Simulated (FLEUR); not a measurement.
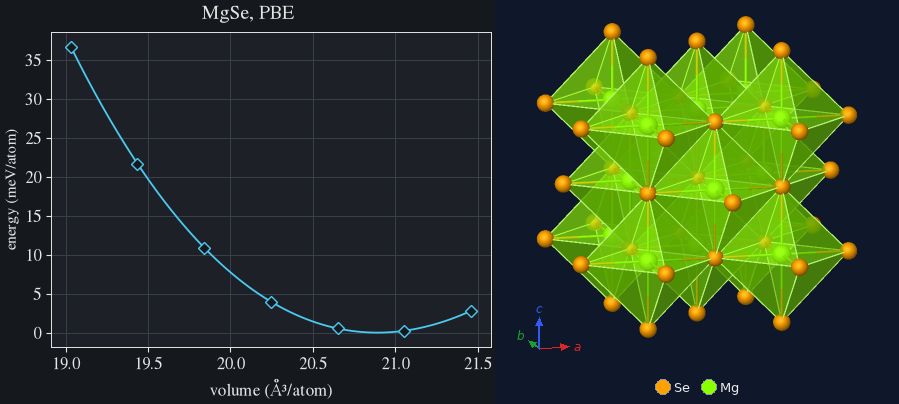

How it was computed, with FLEUR MaX-R8.1 (later development tree): all-electron LAPW DFT, no spin polarisation; energies at scaled volumes of the given cell, shape and fractions fixed, counted from the fit's minimum, third-order Birch-Murnaghan fit. Level: PBE.

```
         setting                          value
          k mesh                          8×8×8
     occupations                    Fermi–Dirac
  smearing width                        0.05 eV
      potentials                   all electron
program settings  basis FLAPW, kmax 4.52 1/bohr
```

Cell as given: a = 3.854 Å, b = 3.854 Å, c = 3.854 Å, α = 60.00°, β = 60.00°, γ = 60.00°; 2 atoms.

Figure. Energy against volume for MgSe, space group Fm-3m (No. 225). The conventional cell is drawn beside the plot.

A third-order Birch–Murnaghan fit gives V0 = 20.89 Å³/atom, B0 = 60.6 GPa and B′ = 4.1. The energy is 36.70 meV/atom at volume 19.03 Å³/atom and 2.81 meV/atom at 21.46 Å³/atom; the lowest computed point is at volume 21.06 Å³/atom (0.24 meV/atom), in a single well.
